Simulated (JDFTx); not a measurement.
**Run report: Ru, geometry relaxation (part 1 of 2)**

The run: geometry relaxation of Ru (2 atoms in the cell). Method and program: Kohn-Sham DFT of a periodic cell, PBE, PseudoDojo-SR-PBE-0.5-stringent, no spin polarisation (JDFTx 1.7.0 (patched build)).

The structure derives from an entry of the Crystallography Open Database.

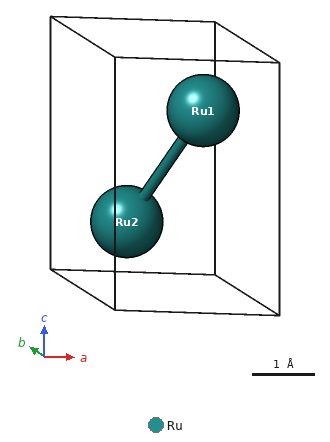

Figure 1. The structure as given in the input (ball-and-stick view of the cell of the calculation, seen slightly off an axis; atoms are numbered from 1 in the order of the input).

### The input
```
lattice \
    2.7058000000    -1.3529000000     0.0000000000 \
    0.0000000000     2.3432915376     0.0000000000 \
    0.0000000000     0.0000000000     4.2819000000
latt-scale 1.889726124626 1.889726124626 1.889726124626
coords-type Lattice
ion Ru     0.6666666667     0.3333333333     0.7500000000 1
ion Ru     0.3333333333     0.6666666667     0.2500000000 1

ion-species pseudo/Ru.upf
elec-cutoff 42 336
elec-ex-corr gga-PBE
kpoint-folding 6 6 3
elec-smearing Fermi 0.0018374661
elec-n-bands 23
electronic-SCF nIterations 100 energyDiffThreshold 1e-09
electronic-minimize nIterations 30 energyDiffThreshold 1e-7
forces-output-coords Cartesian
lattice-minimize nIterations 40 energyDiffThreshold 1e-6

dump-name run.$VAR
dump End Ecomponents EigStats BandEigs Kpoints Forces Stress ElecDensity Dtot KEdensity
```

Hardware: 1 thread of Arm Neoverse V1, 24 GiB of memory available, shared host.

Launched with:
```bash
jdftx -c 1 -i Ru.in -o Ru.out
```

### Log
```
*************** JDFTx 1.7.0 (patched build) ***************

Input parsed successfully to the following command list (including defaults):
[... the input with its defaults ...]

---------- Setting up symmetries ----------

Found 24 point-group symmetries of the bravais lattice
Found 24 space-group symmetries with basis
Applied RMS atom displacement 2.95212e-10 bohrs to make symmetries exact.

---------- Initializing the Grid ----------
R =
[      5.11322     -2.55661            0  ]
[            0      4.42818            0  ]
[            0            0      8.09162  ]
unit cell volume = 183.213
G =
[    1.22881   0.709455         -0  ]
[          0    1.41891          0  ]
[          0         -0   0.776505  ]
Minimum fftbox size, Smin = [  44  44  68  ]
Chosen fftbox size, S = [  48  48  70  ]

---------- Initializing tighter grid for wavefunction operations ----------
R =
[      5.11322     -2.55661            0  ]
[            0      4.42818            0  ]
[            0            0      8.09162  ]
unit cell volume = 183.213
G =
[    1.22881   0.709455         -0  ]
[          0    1.41891          0  ]
[          0         -0   0.776505  ]
Minimum fftbox size, Smin = [  32  32  48  ]
Chosen fftbox size, S = [  32  32  48  ]

---------- Exchange Correlation functional ----------
Initalized PBE GGA exchange.
Initalized PBE GGA correlation.

---------- Setting up pseudopotentials ----------
Width of ionic core gaussian charges (only for fluid interactions / plotting) set to 0

Reading pseudopotential file 'pseudo/Ru.upf':
  'Ru' pseudopotential, 'PBE' functional
  Generated using ONCVPSP code by D. R. Hamann
  16 valence electrons, 4 orbitals, 6 projectors, 1001 radial grid points, with lMax = 2
    4S    l: 0   occupation:  2.0   eigenvalue: -2.806593
    4P    l: 1   occupation:  6.0   eigenvalue: -1.705763
    4D    l: 2   occupation:  7.0   eigenvalue: -0.191184
    5S    l: 0   occupation:  1.0   eigenvalue: -0.155807
  Core radius for overlap checks: 1.34 bohrs.

Initialized 1 species with 2 total atoms.

Folded 1 k-points by 6x6x3 to 108 k-points.

---------- Setting up k-points, bands, fillings ----------
Reduced to 14 k-points under symmetry.
Computing the number of bands and number of electrons
Calculating initial fillings.
nElectrons:  32.000000   nBands: 23   nStates: 14

----- Setting up reduced wavefunction bases (one per k-point) -----
average nbasis = 2381.880 , ideal nbasis = 2381.898

---------- Setting up ewald sum ----------
Optimum gaussian width for ewald sums = 2.018630 bohr.
Real space sum over 1521 unit cells with max indices [  6  6  4  ]
Reciprocal space sum over 2057 terms with max indices [  5  5  8  ]

---------- Allocating electronic variables ----------
Initializing wave functions:  linear combination of atomic orbitals
Note: number of bands (23) exceeds available atomic orbitals (20)
Ru pseudo-atom occupations:   s ( 2 0 )  p ( 6 )  d ( 8 )
	FillingsUpdate:  mu: +0.849629520  nElectrons: 32.000000
LCAOMinimize: Iter:   0  F: -190.3876997655924868  |grad|_K:  4.444e-03  alpha:  1.000e+00
	FillingsUpdate:  mu: +0.889640507  nElectrons: 32.000000
LCAOMinimize: Iter:   1  F: -190.4438506254240338  |grad|_K:  7.332e-05  alpha:  7.183e-01  linmin:  2.718e-01  cgtest: -8.891e-01
	FillingsUpdate:  mu: +0.889650207  nElectrons: 32.000000
[... 6 lines of inner loops ...]
	FillingsUpdate:  mu: +0.889023728  nElectrons: 32.000000
LCAOMinimize: Iter:   5  F: -190.4438646283929586  |grad|_K:  8.971e-09  alpha:  6.765e-01  linmin: -1.051e-01  cgtest:  5.046e-01
LCAOMinimize: Encountered beta<0, resetting CG.
LCAOMinimize: Converged (|Delta F|<1.000000e-06 for 2 iters).

--------- Lattice Minimization ---------

-------- Electronic minimization -----------
Will mix electronic density at each iteration.
	FillingsUpdate:  mu: +0.889023728  nElectrons: 32.000000
	FillingsUpdate:  mu: +0.884997019  nElectrons: 32.000000
SCF: Cycle:  0   F: -190.508459992054185   dF: -6.460e-02   |Residual|: 8.264e-02   |deigs|: 1.702e-01
	FillingsUpdate:  mu: +0.872609201  nElectrons: 32.000000
SCF: Cycle:  1   F: -190.514039698921408   dF: -5.580e-03   |Residual|: 2.677e-02   |deigs|: 1.454e-02
	FillingsUpdate:  mu: +0.869308020  nElectrons: 32.000000
SCF: Cycle:  2   F: -190.514278491660519   dF: -2.388e-04   |Residual|: 1.062e-02   |deigs|: 3.546e-03
	FillingsUpdate:  mu: +0.869863784  nElectrons: 32.000000
SCF: Cycle:  3   F: -190.514281017362379   dF: -2.526e-06   |Residual|: 2.677e-03   |deigs|: 8.526e-04
	FillingsUpdate:  mu: +0.869558734  nElectrons: 32.000000
SCF: Cycle:  4   F: -190.514286339754221   dF: -5.322e-06   |Residual|: 1.166e-03   |deigs|: 3.598e-04
	FillingsUpdate:  mu: +0.869305987  nElectrons: 32.000000
SCF: Cycle:  5   F: -190.514287247262388   dF: -9.075e-07   |Residual|: 7.055e-04   |deigs|: 3.098e-04
	FillingsUpdate:  mu: +0.869394902  nElectrons: 32.000000
SCF: Cycle:  6   F: -190.514287609667178   dF: -3.624e-07   |Residual|: 1.442e-04   |deigs|: 1.070e-04
	FillingsUpdate:  mu: +0.869390443  nElectrons: 32.000000
SCF: Cycle:  7   F: -190.514287621255306   dF: -1.159e-08   |Residual|: 8.886e-05   |deigs|: 9.159e-06
	FillingsUpdate:  mu: +0.869403161  nElectrons: 32.000000
SCF: Cycle:  8   F: -190.514287631463986   dF: -1.021e-08   |Residual|: 9.688e-06   |deigs|: 1.634e-05
	FillingsUpdate:  mu: +0.869403811  nElectrons: 32.000000
SCF: Cycle:  9   F: -190.514287632142043   dF: -6.781e-10   |Residual|: 4.737e-06   |deigs|: 7.098e-06
	FillingsUpdate:  mu: +0.869403756  nElectrons: 32.000000
SCF: Cycle: 10   F: -190.514287632278069   dF: -1.360e-10   |Residual|: 2.393e-06   |deigs|: 5.871e-06
SCF: Converged (|Delta E|<1.000000e-09 for 2 iters).

Setting wave functions to eigenvectors of Hamiltonian
# Lattice vectors:
R =
[      5.11322     -2.55661            0  ]
[            0      4.42818            0  ]
[            0            0      8.09162  ]
unit cell volume = 183.213

# Strain tensor in Cartesian coordinates:
[            0            0            0  ]
[            0            0            0  ]
[            0            0            0  ]

# Stress tensor in Cartesian coordinates [Eh/a0^3]:
[  -0.00025361            0            0  ]
[            0  -0.00025361            0  ]
[            0            0 -7.98712e-05  ]

# Ionic positions in lattice coordinates:
ion Ru   0.666666666666667   0.333333333333333   0.750000000000000 1
ion Ru   0.333333333333333   0.666666666666667   0.250000000000000 1

# Forces in Cartesian coordinates:
force Ru   0.000000000000000  -0.000000000000000   0.000000000000000 1
force Ru   0.000000000000000  -0.000000000000000   0.000000000000000 1

# Energy components:
   Eewald =     -163.9922064422760286
       EH =       28.3660800845385523
     Eloc =     -113.1868878500903861
      Enl =       15.5939749566959076
      Exc =      -34.1476514136170906
 Exc_core =       11.6458407089507983
       KE =       65.2069553356100329
-------------------------------------
     Etot =     -190.5138946201881822
       TS =        0.0003930120898905
-------------------------------------
        F =     -190.5142876322780694

LatticeMinimize: Iter:   0  F: -190.514287632278069  |grad|_K:  1.185e-02

#--- Lowdin population analysis ---
# oxidation-state Ru +0.087 +0.087

-------- Electronic minimization -----------
Will mix electronic density at each iteration.
	FillingsUpdate:  mu: +0.869403756  nElectrons: 32.000000
	FillingsUpdate:  mu: +0.865745843  nElectrons: 32.000000
SCF: Cycle:  0   F: -190.514415171193662   dF: -1.278e-05   |Residual|: 5.578e-04   |deigs|: 1.385e-05
	FillingsUpdate:  mu: +0.865818242  nElectrons: 32.000000
SCF: Cycle:  1   F: -190.514415412871813   dF: -2.417e-07   |Residual|: 1.859e-04   |deigs|: 8.629e-05
	FillingsUpdate:  mu: +0.865839831  nElectrons: 32.000000
SCF: Cycle:  2   F: -190.514415435908290   dF: -2.304e-08   |Residual|: 4.912e-05   |deigs|: 2.755e-05
	FillingsUpdate:  mu: +0.865827569  nElectrons: 32.000000
SCF: Cycle:  3   F: -190.514415438968030   dF: -3.060e-09   |Residual|: 2.461e-05   |deigs|: 1.504e-05
	FillingsUpdate:  mu: +0.865830750  nElectrons: 32.000000
SCF: Cycle:  4   F: -190.514415439668369   dF: -7.003e-10   |Residual|: 3.594e-06   |deigs|: 1.314e-05
	FillingsUpdate:  mu: +0.865831009  nElectrons: 32.000000
SCF: Cycle:  5   F: -190.514415439723763   dF: -5.539e-11   |Residual|: 1.499e-06   |deigs|: 8.964e-06
SCF: Converged (|Delta E|<1.000000e-09 for 2 iters).

Setting wave functions to eigenvectors of Hamiltonian
# Lattice vectors:
R =
[      5.12059     -2.56029            0  ]
[            0      4.43456            0  ]
[            0            0      8.09529  ]
unit cell volume = 183.824

# Strain tensor in Cartesian coordinates:
[    0.0014404            0            0  ]
[            0    0.0014404            0  ]
[            0            0  0.000453637  ]

# Stress tensor in Cartesian coordinates [Eh/a0^3]:
[ -0.000209783            0            0  ]
[            0 -0.000209783            0  ]
[            0            0 -5.29567e-05  ]

# Ionic positions in lattice coordinates:
ion Ru   0.666666666666667   0.333333333333333   0.750000000000000 1
ion Ru   0.333333333333333   0.666666666666667   0.250000000000000 1

# Forces in Cartesian coordinates:
force Ru  -0.000000000000000   0.000000000000000  -0.000000000000000 1
force Ru  -0.000000000000000   0.000000000000000  -0.000000000000000 1

# Energy components:
   Eewald =     -163.8087142729802395
       EH =       28.4459673764479284
     Eloc =     -113.4425999739732731
      Enl =       15.5923863166147960
      Exc =      -34.1434954232579813
 Exc_core =       11.6458407232306591
       KE =       65.1965913976238483
-------------------------------------
     Etot =     -190.5140238562942443
       TS =        0.0003915834295312
-------------------------------------
        F =     -190.5144154397237628

LatticeMinimize: Iter:   1  F: -190.514415439723763  |grad|_K:  9.754e-03  alpha:  1.000e+00  linmin: -9.991e-01

#--- Lowdin population analysis ---
# oxidation-state Ru +0.087 +0.087

-------- Electronic minimization -----------
Will mix electronic density at each iteration.
	FillingsUpdate:  mu: +0.865831009  nElectrons: 32.000000
	FillingsUpdate:  mu: +0.850489263  nElectrons: 32.000000
SCF: Cycle:  0   F: -190.514686400609264   dF: -2.294e-04   |Residual|: 2.480e-03   |deigs|: 1.476e-04
	FillingsUpdate:  mu: +0.850813572  nElectrons: 32.000000
SCF: Cycle:  1   F: -190.514690773915277   dF: -4.373e-06   |Residual|: 7.317e-04   |deigs|: 3.847e-04
	FillingsUpdate:  mu: +0.850888293  nElectrons: 32.000000
SCF: Cycle:  2   F: -190.514691111340682   dF: -3.374e-07   |Residual|: 2.032e-04   |deigs|: 9.419e-05
	FillingsUpdate:  mu: +0.850841161  nElectrons: 32.000000
SCF: Cycle:  3   F: -190.514691156600946   dF: -4.526e-08   |Residual|: 8.139e-05   |deigs|: 5.312e-05
	FillingsUpdate:  mu: +0.850849128  nElectrons: 32.000000
SCF: Cycle:  4   F: -190.514691163739286   dF: -7.138e-09   |Residual|: 1.914e-05   |deigs|: 1.086e-05
	FillingsUpdate:  mu: +0.850852742  nElectrons: 32.000000
SCF: Cycle:  5   F: -190.514691164691556   dF: -9.523e-10   |Residual|: 1.288e-05   |deigs|: 5.762e-06
	FillingsUpdate:  mu: +0.850850551  nElectrons: 32.000000
SCF: Cycle:  6   F: -190.514691165008514   dF: -3.170e-10   |Residual|: 2.855e-06   |deigs|: 6.895e-06
SCF: Converged (|Delta E|<1.000000e-09 for 2 iters).

Setting wave functions to eigenvectors of Hamiltonian
# Lattice vectors:
R =
[      5.15284     -2.57642            0  ]
[            0      4.46249            0  ]
[            0            0       8.1076  ]
unit cell volume = 186.43

# Strain tensor in Cartesian coordinates:
[   0.00774762            0            0  ]
[            0   0.00774762            0  ]
[            0            0   0.00197532  ]

# Stress tensor in Cartesian coordinates [Eh/a0^3]:
[ -2.99452e-05            0            0  ]
[            0 -2.99452e-05            0  ]
[            0            0  4.91452e-05  ]

# Ionic positions in lattice coordinates:
ion Ru   0.666666666666667   0.333333333333333   0.750000000000000 1
ion Ru   0.333333333333333   0.666666666666667   0.250000000000000 1

# Forces in Cartesian coordinates:
force Ru   0.000000000000000   0.000000000000000  -0.000000000000000 1
force Ru  -0.000000000000000   0.000000000000000  -0.000000000000000 1

# Energy components:
   Eewald =     -163.0344310969208834
       EH =       28.7857712453746544
     Eloc =     -114.5252140505092768
      Enl =       15.5856916740914144
      Exc =      -34.1262421006439709
 Exc_core =       11.6458408276311332
       KE =       65.1542764214376007
-------------------------------------
     Etot =     -190.5143070795393498
       TS =        0.0003840854691568
-------------------------------------
        F =     -190.5146911650085144

LatticeMinimize: Iter:   2  F: -190.514691165008514  |grad|_K:  2.129e-03  alpha:  1.000e+00  linmin: -5.160e-01

#--- Lowdin population analysis ---
# oxidation-state Ru +0.088 +0.088

-------- Electronic minimization -----------
Will mix electronic density at each iteration.
	FillingsUpdate:  mu: +0.850850551  nElectrons: 32.000000
	FillingsUpdate:  mu: +0.850461760  nElectrons: 32.000000
SCF: Cycle:  0   F: -190.514709576830143   dF: -9.183e-06   |Residual|: 3.311e-04   |deigs|: 1.621e-05
	FillingsUpdate:  mu: +0.850474974  nElectrons: 32.000000
SCF: Cycle:  1   F: -190.514709735666713   dF: -1.588e-07   |Residual|: 1.289e-04   |deigs|: 1.715e-05
	FillingsUpdate:  mu: +0.850480660  nElectrons: 32.000000
SCF: Cycle:  2   F: -190.514709763693503   dF: -2.803e-08   |Residual|: 3.574e-05   |deigs|: 7.500e-06
	FillingsUpdate:  mu: +0.850478207  nElectrons: 32.000000
SCF: Cycle:  3   F: -190.514709769371905   dF: -5.678e-09   |Residual|: 1.093e-05   |deigs|: 4.406e-06
	FillingsUpdate:  mu: +0.850478613  nElectrons: 32.000000
SCF: Cycle:  4   F: -190.514709770634397   dF: -1.262e-09   |Residual|: 4.013e-06   |deigs|: 3.030e-06
	FillingsUpdate:  mu: +0.850478564  nElectrons: 32.000000
SCF: Cycle:  5   F: -190.514709770930892   dF: -2.965e-10   |Residual|: 1.333e-06   |deigs|: 2.985e-06
	FillingsUpdate:  mu: +0.850478566  nElectrons: 32.000000
SCF: Cycle:  6   F: -190.514709771011042   dF: -8.015e-11   |Residual|: 3.236e-07   |deigs|: 5.885e-06
SCF: Converged (|Delta E|<1.000000e-09 for 2 iters).

Setting wave functions to eigenvectors of Hamiltonian
# Lattice vectors:
R =
[      5.15776     -2.57888            0  ]
[            0      4.46675            0  ]
[            0            0      8.09441  ]
unit cell volume = 186.483
```
